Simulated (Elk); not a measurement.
## Run report: TlF, single-point calculation

- system: TlF (P1, 2 atoms in the cell)
- method: DFT, PBE, all-electron APW+lo, Dirac cores, scalar-relativistic bands (Elk 11.2.3 (patched build))

The structure derives from an entry of the Crystallography Open Database. Its volume is 0.98 times that of the source entry. The run did not end well. It belongs to a series of runs on one base structure; here: bad on purpose: close atoms.

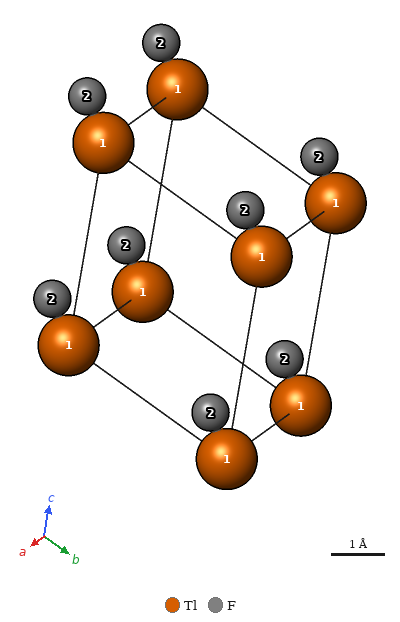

Fig. 1: The structure as given in the input (ball-and-stick view of the cell of the calculation, set on other vectors, repeated 1 × 1 × 2, seen slightly off an axis; atoms are numbered from 1 in the order of the input).

## Outcome

```json
{"quantity": "outcome", "value": "stopped at the time limit"}
{"quantity": "space group (tolerance 0.01 Å)", "value": "P1 (1)"}
{"quantity": "hardware", "value": "1 CPU thread, shared host"}
{"quantity": "wall time", "value": "7 min"}
{"quantity": "peak memory", "value": "0.26 GiB"}
```

The run was cut off by its time limit, so the output is incomplete.

## Input file (elk.in)
```
tasks
  0
  110
  115

xctype
  20

rgkmax
  6.5

gmaxvr
  12

lmaxapw
  9

lmaxo
  6

lmaxi
  4

nrmtscf
  1.5

nempty
  6

epspot
  1e-06

epsengy
  0.0001

maxscl
  50

swidth
  0.004

stype
  3

lradstp
  4

mixtype
  3

hmaxvr
  6

nxlo
  2

tforce
  .true.

sppath
  './'

avec
  0.00000000000 5.15717568868 5.70621077109
  4.86154141353 0.00000000000 5.70621077109
  4.86154141353 5.15717568868 0.00000000000

atoms
  2
  'Tl.in'
  1
  0.000000000000 0.000000000000 0.000000000000   0.000 0.000 0.000
  'F.in'
  1
  0.100000000000 0.100000000000 0.100000000000   0.000 0.000 0.000

ngridk
  5 5 5
```

Run as:
```bash
OMP_NUM_THREADS=1 elk
```

## INFO.OUT (set-up, first and last loops)
```
┌─────────────────────────┐
│ Elk code version 11.2.3 │
└─────────────────────────┘

All units are atomic (Hartree, Bohr, etc.)

┌─────────────────────────────────────────────────┐
│ Ground-state run starting from atomic densities │
└─────────────────────────────────────────────────┘

Lattice vectors :
   0.000000000       5.157175689       5.706210771
   4.861541414       0.000000000       5.706210771
   4.861541414       5.157175689       0.000000000

Reciprocal lattice vectors :
 -0.6462132864      0.6091692126      0.5505567144
  0.6462132864     -0.6091692126      0.5505567144
  0.6462132864      0.6091692126     -0.5505567144

Unit cell volume      :    286.1302150
Brillouin zone volume :   0.8669137351

Muffin-tin inner radius fraction :   0.1000000000E-01

Nuclei treated as point charges

Species : 1 (Tl)
 parameters loaded from : Tl.in
 name : thallium
 nuclear charge    :   -81.00000000
 electronic charge :    81.00000000
 atomic mass :    372567.9643
 muffin-tin radius :    1.032056873
 number of radial points in muffin-tin :   1049
 inner part over the whole radius :   0.9747360077E-02
 number on inner part of muffin-tin    :    741
 approximate nuclear radius :   0.1043008296E-03
 number of mesh points to nuclear radius :    437
 atomic positions (lattice), magnetic fields (Cartesian) :
  1 :   0.00000000  0.00000000  0.00000000    0.00000000  0.00000000  0.00000000

Species : 2 (F)
 parameters loaded from : F.in
 name : fluorine
 nuclear charge    :   -9.000000000
 electronic charge :    9.000000000
 atomic mass :    34631.97045
 muffin-tin radius :   0.7377440764
 number of radial points in muffin-tin :    449
 inner part over the whole radius :   0.8813521929E-02
 number on inner part of muffin-tin    :    301
 approximate nuclear radius :   0.5278478738E-04
 number of mesh points to nuclear radius :    150
 atomic positions (lattice), magnetic fields (Cartesian) :
  1 :   0.10000000  0.10000000  0.10000000    0.00000000  0.00000000  0.00000000

Total number of atoms per unit cell :    2
Total muffin-tin volume :    6.286602295
 ratio of muffin-tin to unit cell volume :   0.2197112351E-01

Spin treatment :
 spin-unpolarised

Number of Bravais lattice symmetries :    8
Number of crystal symmetries         :    1
Crystal has no inversion symmetry
Complex Hermitian eigensolver will be used

k-point grid :      5     5     5
k-point offset :    0.000000000       0.000000000       0.000000000
k-point set is reduced with full crystal symmetry group
Total number of k-points :      125

Muffin-tin radius times maximum |G+k| :    6.500000000
 using average radius
Maximum |G+k| for APW functions       :    7.345458825
Maximum (1/2)|G+k|²                   :    26.97788267
Maximum |G| for potential and density :    14.69091865
Constant for pseudocharge density :    4
 order of it for each species :   11   4
 order of it for pair densities of each species (exact exchange by exxq0 0: 11) :   11   4
Radial integration step length :    4

G-vector grid sizes :     36    36    35
Number of G-vectors :    15321

Maximum angular momentum used for
 APW functions            :    9
 outer part of muffin-tin :    6
 inner part of muffin-tin :    4

Total nuclear charge    :   -90.00000000
Total core charge       :    64.00000000
Total valence charge    :    26.00000000
Total excess charge     :    0.000000000
Total electronic charge :    90.00000000

Effective Wigner radius, rₛ :   0.9121736743

Number of empty states         :     12
Total number of valence states :     26
Total number of core states    :     64

Third-order local-orbitals added for an l without core states : T
Total number of local-orbitals :     56

Exchange-correlation functional :     20     0     0
 Perdew-Burke-Ernzerhof, Phys. Rev. Lett. 77, 3865 (1996)
 gradient requirement :    1
 generalised gradient approximation (GGA)

Smearing type :    3
 Fermi-Dirac
Smearing width :   0.4000000000E-02
Effective electronic temperature (K) :    1263.100099

Mixing type :    3
 Broyden mixing, J. Phys. A: Math. Gen. 17, L317 (1984)

Kohn-Sham potential initialised from atomic data

┌──────────────────────────────┐
│ Self-consistent loop started │
└──────────────────────────────┘

┌─────────────────┐
│ Loop number : 1 │
└─────────────────┘
```

## File LINENGY.OUT
```
Species : 1 (Tl), atom : 1
 APW functions :
  l = 0, energy derivative = 0 :   0.1500000000
  l = 1, energy derivative = 0 :   0.1500000000
  l = 2, energy derivative = 0 :   0.1500000000
  l = 3, energy derivative = 0 :   0.1500000000
  l = 4, energy derivative = 0 :   0.1500000000
  l = 5, energy derivative = 0 :   0.1500000000
  l = 6, energy derivative = 0 :   0.1500000000
  l = 7, energy derivative = 0 :   0.1500000000
  l = 8, energy derivative = 0 :   0.1500000000
  l = 9, energy derivative = 0 :   0.1500000000
 local-orbital functions :
  l.o. = 1, l = 0, energy derivative = 0 :   0.1500000000
  l.o. = 1, l = 0, energy derivative = 1 :   0.1500000000
  l.o. = 2, l = 1, energy derivative = 0 :   0.1500000000
  l.o. = 2, l = 1, energy derivative = 1 :   0.1500000000
  l.o. = 3, l = 2, energy derivative = 0 :   0.1500000000
  l.o. = 3, l = 2, energy derivative = 1 :   0.1500000000
  l.o. = 4, l = 1, energy derivative = 0 :   0.1500000000
  l.o. = 4, l = 1, energy derivative = 0 :   -2.579800000
  l.o. = 5, l = 2, energy derivative = 0 :   0.1500000000
  l.o. = 5, l = 2, energy derivative = 0 :  -0.5217000000
  l.o. = 6, l = 3, energy derivative = 0 :   0.1500000000
  l.o. = 6, l = 3, energy derivative = 1 :   0.1500000000
  l.o. = 7, l = 4, energy derivative = 0 :   0.1500000000
  l.o. = 7, l = 4, energy derivative = 1 :   0.1500000000

Species : 2 (F), atom : 1
 APW functions :
  l = 0, energy derivative = 0 :   0.1500000000
  l = 1, energy derivative = 0 :   0.1500000000
  l = 2, energy derivative = 0 :   0.1500000000
  l = 3, energy derivative = 0 :   0.1500000000
  l = 4, energy derivative = 0 :   0.1500000000
  l = 5, energy derivative = 0 :   0.1500000000
  l = 6, energy derivative = 0 :   0.1500000000
  l = 7, energy derivative = 0 :   0.1500000000
  l = 8, energy derivative = 0 :   0.1500000000
  l = 9, energy derivative = 0 :   0.1500000000
 local-orbital functions :
  l.o. = 1, l = 0, energy derivative = 0 :   0.1500000000
  l.o. = 1, l = 0, energy derivative = 1 :   0.1500000000
  l.o. = 2, l = 1, energy derivative = 0 :   0.1500000000
  l.o. = 2, l = 1, energy derivative = 1 :   0.1500000000
  l.o. = 3, l = 0, energy derivative = 0 :   0.1500000000
  l.o. = 3, l = 0, energy derivative = 0 :   -1.089400000
  l.o. = 4, l = 1, energy derivative = 0 :   0.1500000000
  l.o. = 4, l = 1, energy derivative = 0 :  -0.4142000000
  l.o. = 5, l = 1, energy derivative = 0 :   0.1500000000
  l.o. = 5, l = 1, energy derivative = 1 :   0.1500000000
  l.o. = 5, l = 1, energy derivative = 2 :   0.1500000000
  l.o. = 6, l = 2, energy derivative = 0 :   0.1500000000
  l.o. = 6, l = 2, energy derivative = 1 :   0.1500000000
  l.o. = 7, l = 3, energy derivative = 0 :   0.1500000000
  l.o. = 7, l = 3, energy derivative = 1 :   0.1500000000
```
